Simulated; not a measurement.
# Run report: InSe, single-point calculation

InSe (slab, 8 atoms in the cell), computed with DFT PBE+D3(BJ), scalar-relativistic, plane waves, PAW, PAW set soft_1, no spin polarisation.

The structure derives from an entry of the Crystallography Open Database. Figures and captions count atoms from 1; the log counts them from 0 in places.

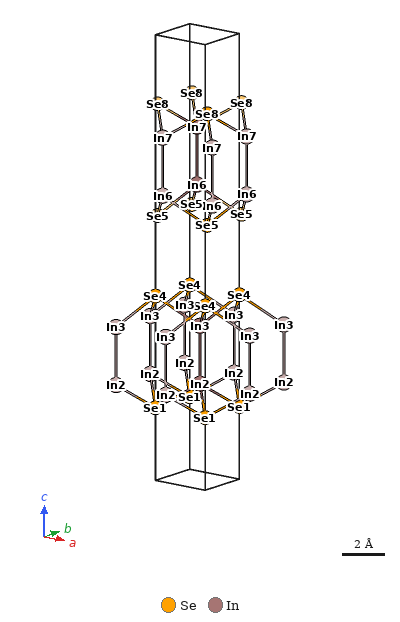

Figure 1. The structure as given in the input (ball-and-stick view of the cell of the calculation, with the vacuum cut short, seen slightly off an axis; neighbours outside the cell are drawn fainter; atoms are numbered from 1 in the order of the input). Near neighbours in the crystal (not all of them lie inside the picture): Se has 3 In at 2.66 Å; In has 1 In at 2.79 Å and 3 Se at 2.66 Å.

## Input file
```yaml
crystal:
  lattice:
    - [4.0266103962, 0.0, 0.0]
    - [-2.0133051981, 3.4871468942, 0.0]
    - [0.0, 0.0, 28.270710502]
  atoms:
    - { symbol: Se, position: [0.0, 0.0, 0.1591753415] }
    - { symbol: In, position: [0.6666666667, 0.3333333333, 0.204997989] }
    - { symbol: In, position: [0.6666666667, 0.3333333333, 0.3038451602] }
    - { symbol: Se, position: [0.0, 0.0, 0.349667733] }
    - { symbol: Se, position: [0.8888888889, 0.2222222222, 0.480898959] }
    - { symbol: In, position: [0.2222222222, -0.1111111111, 0.5267216065] }
    - { symbol: In, position: [0.2222222222, -0.1111111111, 0.6255687776] }
    - { symbol: Se, position: [0.8888888889, 0.2222222222, 0.6713913504] }
basis:
  ecutwfc: 420
kpoints:
  mp_grid: { grid: [9, 9, 1] }
hamiltonian:
  xc: pbe
  pseudopotentials: { kind: paw, paw: { folder: soft_1 } }
  dispersion: d3bj
scf:
  occupations: { method: gaussian, width: 0.05 }
output:
  forces: true
  eigenvalues: true
  write_density: true
  write_potential: true
  elf: true
  volumetric_format: npy
efield:
  axis: 3
  dipole_correction: true
  ramp_width: 0.04
```

Launch command:
```bash
dft run input.yaml --threads 1 --pin off --max-ram 3072MiB --backend cpu --events-out ev --progress --plain --runs-dir out
```

## The program's output
```
Engine: dft, x86_64-unknown-linux-gnu
Pseudopotentials: kind: paw
Pseudopotential: Se, paw, valence charge 16, recommended cutoff 420 eV (normal), [file]
Pseudopotential: In, paw, valence charge 13, recommended cutoff 420 eV (normal), [file]
Functional definition: PBE
  parameter kappa = 0.804
  parameter beta = 0.06672455060314922
  exchange = pbe_x(kappa = kappa, mu = beta*pi^2/3)
  correlation = pbe_c(beta = beta)
Crystal: 8 atoms, lattice volume = 396.960 Å³
Basis set: ecut = 420 eV, 7811 PW (Γ), exchange–correlation on 54×54×384 points (8 copies of the dense FFT grid, shifted against one another)
Bands: 70, of which v1, the nominal top of the filled ones, is band 58 counted from 1 (57 counted from 0)
Symmetry: 1 space group operations
k-points: 41 of 81 (time reversal used)
Non-local potential: Se, projectors of the file, l = 0: 2, l = 1: 2, l = 2: 3, l = 3: 1
Non-local potential: In, projectors of the file, l = 0: 2, l = 1: 2, l = 2: 2, l = 3: 1
PAW form: soft (Blöchl's): semilocal exchange-correlation on the pseudo side does not see the compensation charge
PAW one-centre angular grid: Se, 590 points (default); XC on 64 Gauss nodes
PAW one-centre angular grid: In, 590 points (default); XC on 64 Gauss nodes
Initial density: superposition of atomic densities (neutral atoms: chi_scale 0, normalization atom)
Initial wavefunctions: pseudopotential atomic-orbital guess
Functional: x = pbe(κ = 0.804, μ = 0.2195149727645171), c = pbe(β = 0.06672455060314922)
SCF iter   1: F=—  HF=-44275.048308 eV  |F-HF|=—  |Δ(HF+E_count)|=         —  Δρ=2.26e-2  dr2=3.97e0  ethr=3.10e-3  p=-0.000 e·Å  D=-2.03e-6 V/Å  ΔV_dip=0.00 eV  dr2_dipole=7.05e-10  V_vac-E_F(+/−)=5.68/5.68 eV  ⟨swp⟩=7.1  Hψ=12027  notcnv=0  defer=9
efield: sawtooth ramp at fractional position 0.8953 (placed from the atoms, in the widest stretch of the axis that holds none; the zero of the levels goes with the place), width 0.0400; the density the first Hamiltonian is built on has a dipole p = -0.000 e·Å; the dipole correction subtracts the counter field D = -2.03e-6 V/Å, which shifts the + side's vacuum level by +0.00 eV against the − side's; the planar-averaged density in the ramp window peaks in size at 4.6e-6 e/Å³
preconditioner: auto → Resta (q_TF=auto, 2.223 Å⁻¹)  ε∞=2.4  [insulator: Δε(μ)=1.382 eV  Ē_g=13.572 eV  σ=0.050 eV  W_gap=1.00  n_scr=86 (ndim 8)  ℏωp=16.2 eV  f_vac=0.401  D(μ)=0.00/eV (n_scr^D=0)  ε∞_Penn≈2.4  vacuum switching on, ρ_ref=1.3e-2 e/Å³]
SCF iter   2: F=—  HF=-44274.188553 eV  |F-HF|=—  |Δ(HF+E_count)|=   8.60e-1  Δρ=1.11e-2  dr2=6.38e-1  ethr=3.10e-3  p=-0.000 e·Å  D=-1.24e-5 V/Å  ΔV_dip=0.00 eV  dr2_dipole=3.50e-8  V_vac-E_F(+/−)=5.69/5.69 eV  ⟨swp⟩=3.1  Hψ=4182  notcnv=0  defer=300
SCF iter   3: F=—  HF=-44274.127677 eV  |F-HF|=—  |Δ(HF+E_count)|=   6.09e-2  Δρ=5.92e-3  dr2=1.39e-1  ethr=5.50e-4  p=0.000 e·Å  D=4.83e-5 V/Å  ΔV_dip=-0.00 eV  dr2_dipole=2.43e-7  V_vac-E_F(+/−)=5.29/5.29 eV  ⟨swp⟩=3.3  Hψ=4170  notcnv=0  defer=300
SCF iter   4: F=—  HF=-44274.126547 eV  |F-HF|=—  |Δ(HF+E_count)|=   1.13e-3  Δρ=1.20e-3  dr2=6.90e-3  ethr=1.20e-4  p=-0.000 e·Å  D=-1.30e-4 V/Å  ΔV_dip=0.00 eV  dr2_dipole=2.14e-6  V_vac-E_F(+/−)=5.20/5.20 eV  ⟨swp⟩=2.0  Hψ=3382  notcnv=0  defer=300
SCF iter   5: F=—  HF=-44274.129313 eV  |F-HF|=—  |Δ(HF+E_count)|=   2.77e-3  Δρ=4.64e-4  dr2=8.90e-3  ethr=5.95e-6  p=0.001 e·Å  D=3.70e-4 V/Å  ΔV_dip=-0.01 eV  dr2_dipole=1.75e-5  V_vac-E_F(+/−)=5.10/5.11 eV  ⟨swp⟩=2.1  Hψ=4212  notcnv=0  defer=300
SCF iter   6: F=—  HF=-44274.128828 eV  |F-HF|=—  |Δ(HF+E_count)|=   4.86e-4  Δρ=2.58e-4  dr2=1.99e-3  ethr=5.95e-6  p=-0.000 e·Å  D=-2.02e-4 V/Å  ΔV_dip=0.01 eV  dr2_dipole=4.98e-6  V_vac-E_F(+/−)=5.17/5.16 eV  ⟨swp⟩=2.0  Hψ=2999  notcnv=0  defer=300
SCF iter   7: F=—  HF=-44274.128794 eV  |F-HF|=—  |Δ(HF+E_count)|=   3.36e-5  Δρ=9.58e-5  dr2=1.07e-4  ethr=1.72e-6  p=0.000 e·Å  D=7.53e-6 V/Å  ΔV_dip=-0.00 eV  dr2_dipole=1.06e-8  V_vac-E_F(+/−)=5.15/5.15 eV  ⟨swp⟩=1.6  Hψ=2857  notcnv=0  defer=300
SCF iter   8: F=—  HF=-44274.128831 eV  |F-HF|=—  |Δ(HF+E_count)|=   3.74e-5  Δρ=2.77e-5  dr2=9.23e-6  ethr=9.23e-8  p=-0.000 e·Å  D=-1.98e-4 V/Å  ΔV_dip=0.01 eV  dr2_dipole=4.98e-6  V_vac-E_F(+/−)=5.15/5.14 eV  ⟨swp⟩=2.4  Hψ=4098  notcnv=0  defer=300
SCF iter   9: F=—  HF=-44274.128908 eV  |F-HF|=—  |Δ(HF+E_count)|=   7.61e-5  Δρ=1.65e-5  dr2=7.15e-6  ethr=7.96e-9  p=0.000 e·Å  D=2.23e-4 V/Å  ΔV_dip=-0.01 eV  dr2_dipole=6.35e-6  V_vac-E_F(+/−)=5.14/5.15 eV  ⟨swp⟩=2.0  Hψ=4800  notcnv=0  defer=300
SCF iter  10: F=—  HF=-44274.128907 eV  |F-HF|=—  |Δ(HF+E_count)|=   9.26e-7  Δρ=6.78e-6  dr2=4.09e-7  ethr=6.17e-9  p=0.000 e·Å  D=4.32e-5 V/Å  ΔV_dip=-0.00 eV  dr2_dipole=2.49e-7  V_vac-E_F(+/−)=5.15/5.15 eV  ⟨swp⟩=1.8  Hψ=2813  notcnv=0  defer=300
SCF iter  11: F=-44274.128907 eV  HF=-44274.128907 eV  |F-HF|=1.60e-8  |Δ(HF+E_count)|=   1.11e-7  Δρ=3.07e-6  dr2=5.69e-8  ethr=8.62e-11  p=0.000 e·Å  D=1.31e-5 V/Å  ΔV_dip=-0.00 eV  dr2_dipole=2.33e-8  V_vac-E_F(+/−)=5.15/5.15 eV  ⟨swp⟩=18.4  Hψ=22720  notcnv=0
SCF 1 converged in 11 iterations: F = -44274.128907 eV  dr2 = 5.69e-8
  greatest PAW one-centre occupation: 1.000 electrons in one spin orbital (limit 2), on the Se atom at site 4 (counted from 0), in its partial waves of l = 2
```

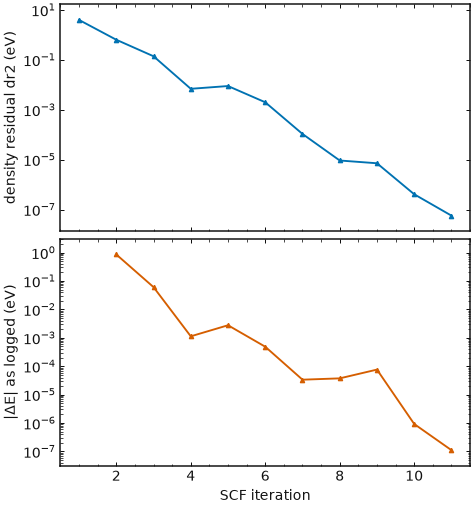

Figure 2. Convergence of the self-consistent field: density residual dr2 and size of the energy change against the SCF iteration. The residual falls almost steadily, with no more than small rises.

```
WARN: The output density's exchange-correlation potential varies sharply where the density is thin. Do not read a vacuum level from v_tot or v_xc, or from such a field of the output density. On a cell that repeats whose density bears no net charge and no dipole along the vacuum's axis use v_es (v_loc + v_h of the components); under efield.dipole_correction with no amplitude use v_es + v_field, which holds any external_charges[].barrier, or the levels of the report's work_function block, which leave it out; under a non-zero efield.amplitude the vacuum is tilted and has no level; on a cell that repeats and bears such a dipole with no correction it is tilted too, and efield.dipole_correction with no amplitude gives each side of its ramp a level where efield: is served; in a cell that repeats whose density bears a net charge (total_charge, or a fill off its count) it is curved and has none; of a slab under crystal.periodic whose density bears no net charge use v_es, which has a level on each side, short of where the two are joined; of another it falls or rises all the way out and has none; of a slab beside external_charges read slab_vacuum_level instead, which it has where they leave it neutral. The grid or the basis barely resolves most such structure, and the values can differ between equally converged runs; as a rule a tighter scf.convergence.dr2_threshold does not remove it. Where the density itself ripples (under the LDA too) a higher basis.ecutwfc lessens it. The files hold the spikes' plane waves up to the density's cutoff. Files: v_tot_of_output_density and the like, and their columns of v_z.tsv (output.write_potential); v_xc_of_output_density and the like, and their columns of v_comp_z.tsv (output.write_potential_components). Measured: with its Gaussian average of σ = 0.25 Å subtracted twice, the exchange-correlation potential is over 0.1 eV at 2 of the grid points where the equally averaged density (valence and model cores) is under 1e-3 e/Å³, and 0.117 eV at the most among them, at an averaged density of 1.3e-8 e/Å³. See output.write_potential in the manual, Limitations
SCF converged after 11 iterations
Free energy (F): -44274.128907 eV
Harris-Foulkes:  -44274.128907 eV  (|F-HF|=1.60e-8)
Internal energy: -44274.128907 eV  (E = F + TS)
E sigma→0 (E₀):  -44274.128907 eV
Fermi energy:    2.136958 eV
Dipole field:    D = -0.000133 V/Å  (p = -0.000291 e·Å, saw-weighted, corrected)
Work function:   Φ+ = 5.1484 eV   Φ− = 5.1446 eV
Levels:          The Fermi level and band energies are counted from a zero that moves with the ramp; work functions are not
--- Per-component energies (eV) ---
  E_band       = -2425.487332
  E_kinetic    = 1314.436803
  E_local      = -75913.363585  (includes V_loc(G=0)·N_el)
  E_nonlocal   = -108.722474
  E_hartree    = 37430.940509
  E_xc         = -910.400115
  E_vxc        = -716.513975  (∫ρ·V_xc dr)
  E_paw        = -25358.694305  (= ΣΔE_a)
  E_vpaw       = -1863.203403  (= ΣTr[D̂ρ^β])
  E_aug_tail   = -0.000885  (compensation charges beyond the density's cutoff)
  E_efield     = 0.000000  (sawtooth field / dipole correction)
  E_vefield    = 0.000000  (∫n·V_field dr)
  E_ewald      = 19273.643243
  E_disp       = -1.968098  (pairwise vdW)
  E_smearing   = -0.000000  (= −TS)
  E_closure    = 0.000000  (closes the sum)
  Σ components = -44274.128907   (vs F -44274.128907, Δ=0.00e0)
--- Forces (eV/Å), atoms counted from 1 ---
  atom   1  Se     0.00047538    -0.00049199     0.00310777
  atom   2  In     0.00132965    -0.00132779    -0.00036412
  atom   3  In     0.00016110     0.00170201     0.02471264
  atom   4  Se     0.01653958    -0.01518475     0.04176238
  atom   5  Se    -0.01653902     0.01518451    -0.04164543
  atom   6  In    -0.00016099    -0.00170231    -0.02481870
  atom   7  In    -0.00132982     0.00132794     0.00025788
  atom   8  Se    -0.00047548     0.00049210    -0.00298732
  max |Σ_I F_I| component: 2.51e-5 eV/Å
--- Band table (eV; the first three rows and the last of 41) ---
  k-point 0: bands = ["-45.3637", "-45.3637", "-45.3635", "-45.3635", "-45.3486", "-45.3486", "-45.3483", "-45.3482", "-45.3372", "-45.3372", "-45.3371", "-45.3370", "-45.3272", "-45.3271", "-45.3200", "-45.3199", "-45.3196", "-45.3195", "-45.3092", "-45.3088", "-12.7219", "-12.7217", "-12.5370", "-12.5368", "-12.5366", "-12.5364", "-12.4541", "-12.4540", "-12.4539", "-12.4539", "-12.4459", "-12.4459", "-12.4457", "-12.4456", "-12.2705", "-12.2703", "-12.2702", "-12.2700", "-12.2395", "-12.2384", "-11.2536", "-11.2021", "-11.1081", "-11.0680", "-4.1049", "-4.0171", "-1.8980", "-1.6282", "0.8169", "0.8191", "0.8375", "0.8448", "0.8989", "0.9011", "0.9117", "0.9188", "0.9692", "1.4689", "2.7612", "3.1811", "4.1098", "4.1736", "6.3512", "6.3593", "6.3695", "6.3779", "6.8197", "7.0075", "7.5265", "7.6250"]
  k-point 1: bands = ["-45.3637", "-45.3636", "-45.3635", "-45.3635", "-45.3486", "-45.3486", "-45.3482", "-45.3482", "-45.3373", "-45.3372", "-45.3371", "-45.3370", "-45.3272", "-45.3271", "-45.3200", "-45.3199", "-45.3196", "-45.3195", "-45.3092", "-45.3088", "-12.7212", "-12.7209", "-12.5769", "-12.5759", "-12.5353", "-12.5351", "-12.4984", "-12.4974", "-12.4499", "-12.4497", "-12.4460", "-12.4459", "-12.4394", "-12.4391", "-12.2981", "-12.2975", "-12.2714", "-12.2712", "-12.2004", "-12.2001", "-11.1307", "-11.0804", "-10.9916", "-10.9526", "-4.0380", "-3.9582", "-1.9129", "-1.6988", "0.0915", "0.2026", "0.2512", "0.3603", "0.6795", "0.6878", "0.7738", "0.7791", "1.0976", "1.5077", "3.3636", "3.6651", "4.6965", "4.7601", "5.7327", "5.7964", "6.4757", "6.4769", "6.8839", "6.9976", "7.1675", "7.3012"]
  k-point 2: bands = ["-45.3636", "-45.3636", "-45.3634", "-45.3634", "-45.3486", "-45.3485", "-45.3482", "-45.3481", "-45.3373", "-45.3372", "-45.3371", "-45.3370", "-45.3272", "-45.3271", "-45.3200", "-45.3199", "-45.3196", "-45.3195", "-45.3092", "-45.3088", "-12.7334", "-12.7325", "-12.6461", "-12.6446", "-12.5916", "-12.5895", "-12.5333", "-12.5331", "-12.4579", "-12.4577", "-12.4259", "-12.4257", "-12.4203", "-12.4200", "-12.3176", "-12.3171", "-12.2740", "-12.2737", "-12.1583", "-12.1581", "-10.8207", "-10.7722", "-10.6955", "-10.6591", "-3.9114", "-3.8593", "-2.1760", "-2.1063", "-0.9101", "-0.7732", "-0.5032", "-0.2055", "0.3444", "0.3527", "0.4726", "0.4791", "1.1188", "1.4080", "3.9593", "4.0803", "4.3704", "4.5031", "6.0390", "6.0530", "6.2707", "6.3646", "6.6238", "6.6289", "7.3569", "7.5012"]
  k-point 40: bands = ["-45.3636", "-45.3636", "-45.3633", "-45.3633", "-45.3486", "-45.3484", "-45.3482", "-45.3480", "-45.3373", "-45.3372", "-45.3371", "-45.3371", "-45.3271", "-45.3270", "-45.3200", "-45.3200", "-45.3196", "-45.3196", "-45.3091", "-45.3087", "-12.8115", "-12.8087", "-12.7068", "-12.7040", "-12.6664", "-12.6660", "-12.5400", "-12.5398", "-12.4652", "-12.4650", "-12.3966", "-12.3965", "-12.3910", "-12.3907", "-12.3283", "-12.3280", "-12.2806", "-12.2804", "-12.1143", "-12.1141", "-10.2475", "-10.1992", "-10.1484", "-10.1164", "-4.0667", "-4.0414", "-3.1829", "-3.1395", "-1.3593", "-1.2101", "-0.5571", "-0.5013", "-0.4510", "-0.4017", "-0.2266", "0.0004", "0.6424", "0.7849", "3.8691", "3.9531", "4.0603", "4.1263", "5.8766", "5.9067", "5.9958", "6.0966", "6.2927", "6.3330", "8.0778", "8.1642"]
```

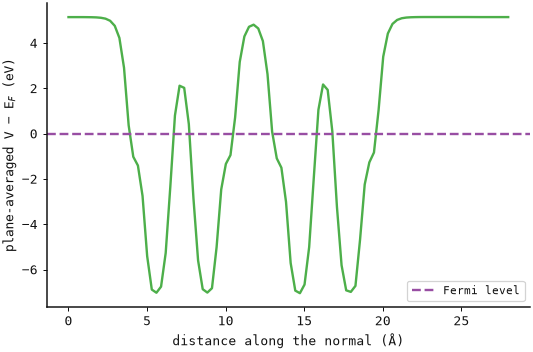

Figure 3. Plane average of the electrostatic potential energy of an electron across the cell, from the Fermi level. The vacuum level lies 5.15 eV above the Fermi level.

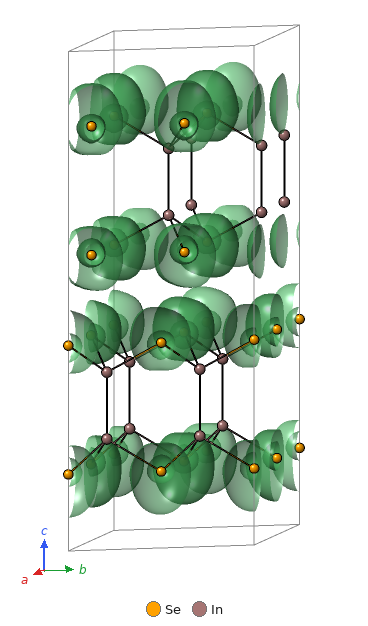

Figure 4. Isosurface of the electron localisation function at 0.65 (green), seen slightly off an axis. Core shells and regions of very low density are left out. Sticks mark near contacts. Counts are for one cell; the picture repeats the cell along the surface. Profiles from the grid: In–Se (2.66 Å): the ELF is about 0.50 at the midpoint. In–In (2.79 Å): the ELF is about 0.55 at the midpoint. The plotted fields are those of the smooth pseudo-waves, so they aren't physical inside the PAW spheres.

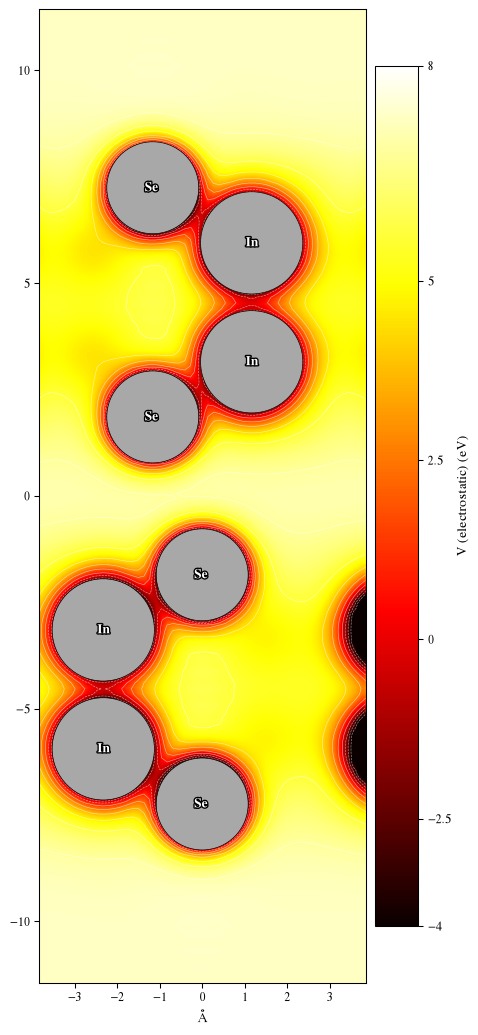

Figure 5. Electrostatic potential (local pseudopotential plus Hartree) felt by an electron on the (110) plane of the calculation cell, a cut from vacuum to vacuum. Grey discs, where drawn, cover atomic cores. The section cuts through Se and In sites.

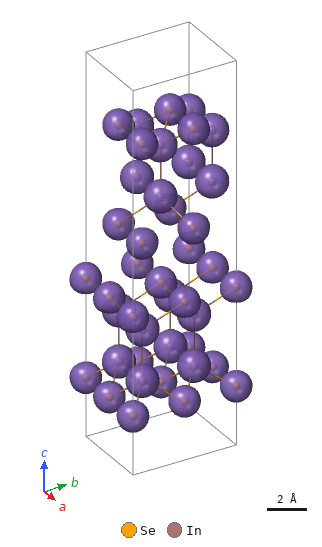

Figure 6. Isosurface of the valence charge density (pseudo) at 0.8 e/Å³ (purple), seen at an oblique angle. Sticks mark near contacts. At this value the density breaks into separate islands; it holds about 70 % of the electrons treated as valence (semicore included). It is pinched off along the In–Se (2.66 Å) and In–In (2.79 Å) contacts. On the grid the lowest density along these lines, outside the cores, is 0.39 e/Å³ (In–Se, 2.66 Å) and 0.33 e/Å³ (In–In, 2.79 Å).

## Results in brief

- outcome: converged
- electrons treated: 116
- free energy: −44274.1289 eV
- vacuum level above the Fermi level, top face: 5.15 eV
- vacuum level above the Fermi level, bottom face: 5.14 eV
- Fermi energy: 2.137 eV
- gap on the k-point mesh: 1.25 eV
- vacuum level above the Fermi level (upper face): 5.15 eV
- largest force (length of the vector): 0.047 eV/Å
- hardware: 1 thread of AMD EPYC (Zen 5), 32 GiB of memory available, shared host
- wall time: 45 s
- peak memory: 1.1 GiB

## Remarks

The program warns: the exchange-correlation potential is rough where the density is thin.
